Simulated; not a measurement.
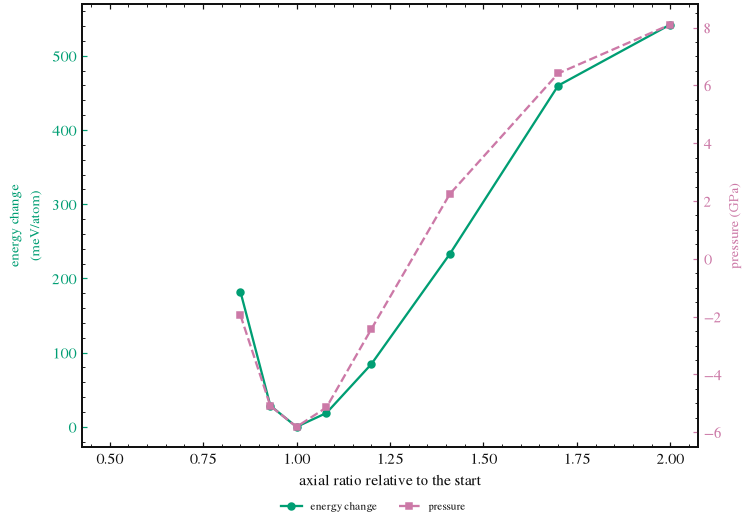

The plot gives the computed energy change and pressure against relative axial ratio for TiAl, space group Pm-3m (No. 221).

The given structure:
```
CELL_PARAMETERS angstrom
3.17906 0.00000 0.00000
0.00000 3.17906 0.00000
0.00000 0.00000 3.17906
ATOMIC_POSITIONS crystal
Ti 0.00000 0.00000 0.00000
Al 0.50000 0.50000 0.50000
```

How it was computed, with an electronic-structure code: deformation of a crystal at fixed volume, lengths along the axis scaled against those across it, fractional coordinates fixed, by plane-wave density functional theory with PAW datasets, free energies less that of the undisturbed cell, pressure positive in compression; scalar-relativistic. Level: LDA, no spin polarisation.

| setting | value |
| --- | --- |
| wave cutoff | 420 eV |
| k mesh | 16×16×16 |
| occupations | Gaussian |
| smearing width | 0.15 eV |
| k shift | (0, 0, 0) (mesh steps) |
| start | as given |
| path | trigonal |
| axis direction | (0.5774, 0.5774, 0.5774) (Cartesian unit vector) |

The points at relative axial ratio 0.50, 0.60 and 0.71 are left out of the plot. What values does the calculation give there?

```
axial ratio relative to the start  energy change (meV/atom)  pressure (GPa)
                             0.50                      5517            66.0
                             0.60                      2633            34.2
                             0.71                      1037            11.5
```

Caveats: atoms far too close at some points of the scan; reference crystal is not relaxed.

Cost: 11 of the runs behind this (LDA single point; inputs of 2 atoms) took 4.1 to 13 s of wall time each (median 9.7 s), on one thread of Intel Xeon Platinum 8259CL (Skylake/Cascade Lake). Launch command: `dft run input.yaml --threads 1 --pin off --max-ram 2560MiB --backend cpu --events-out ev --progress --plain --runs-dir out`. The hosts were shared, and the program was a development build.
